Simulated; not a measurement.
```yaml
crystal:
  lattice:
    - [4.04481, 0.00000, 0.00000]
    - [-2.02240, 3.50290, 0.00000]
    - [0.00000, 0.00000, 6.63746]
  atoms:
    - { symbol: Yb, position: [0.00000, 0.00000, 0.00000] }
    - { symbol: Zn, position: [0.66667, 0.33333, 0.36249] }
    - { symbol: Zn, position: [0.33333, 0.66667, 0.63751] }
    - { symbol: P, position: [0.66667, 0.33333, 0.74352] }
    - { symbol: P, position: [0.33333, 0.66667, 0.25648] }
```

Space group P-3m1; a structure from a database of computed crystals, not necessarily the ambient phase; a generated structure, not necessarily the stable one; computed without spin polarisation; no Hubbard U on the f states and no spin–orbit coupling.

The calculation used DFT PBE, scalar-relativistic, plane waves, PAW.

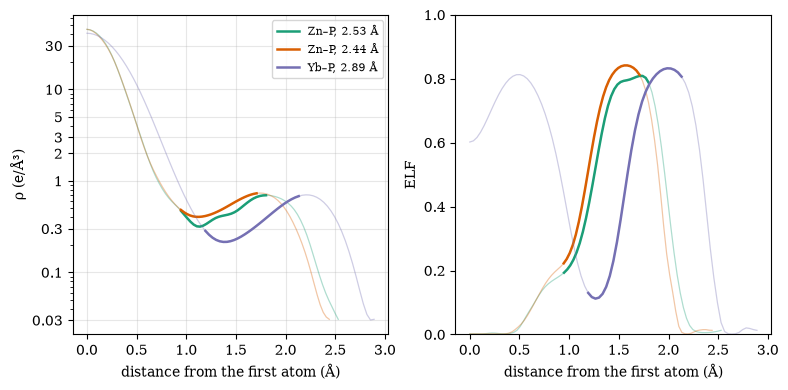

YbZn2P2. Valence electron density and ELF along straight lines between neighbouring atoms. Thin, pale parts lie inside the atomic spheres.

The density is the valence pseudo-density of a PAW calculation; it isn't the true density close to the nuclei.

> Compare the contacts.

Zn–P (2.53 Å): ρ at the midpoint is about 0.38 e/Å³, with its minimum of 0.32 e/Å³ about 1.1 Å from Zn; the ELF peaks at about 0.80 in the valence shell of P, 0.8 Å from its nucleus, and is about 0.50 at the midpoint.
Zn–P (2.44 Å): ρ at the midpoint is about 0.42 e/Å³; the ELF peaks at about 0.85 in the valence shell of P, 0.9 Å from its nucleus, and is about 0.55 at the midpoint.
Yb–P (2.89 Å): the density is about 0.22 e/Å³ at the midpoint; the ELF peaks at about 0.85 in the valence shell of P, 0.9 Å from its nucleus, and drops to about 0.10 between the two atoms.

Timing: the PBE cell relaxation behind this (5 atoms in its input) took 35 s of wall time on 3 threads of Arm Neoverse V1, with a peak memory of 0.6 GiB. Command: `dft run input.yaml --threads 3 --pin off --max-ram 7680MiB --backend cpu --events-out ev --progress --plain --runs-dir out`. The host was shared, so the time is rough. The program was a development build.
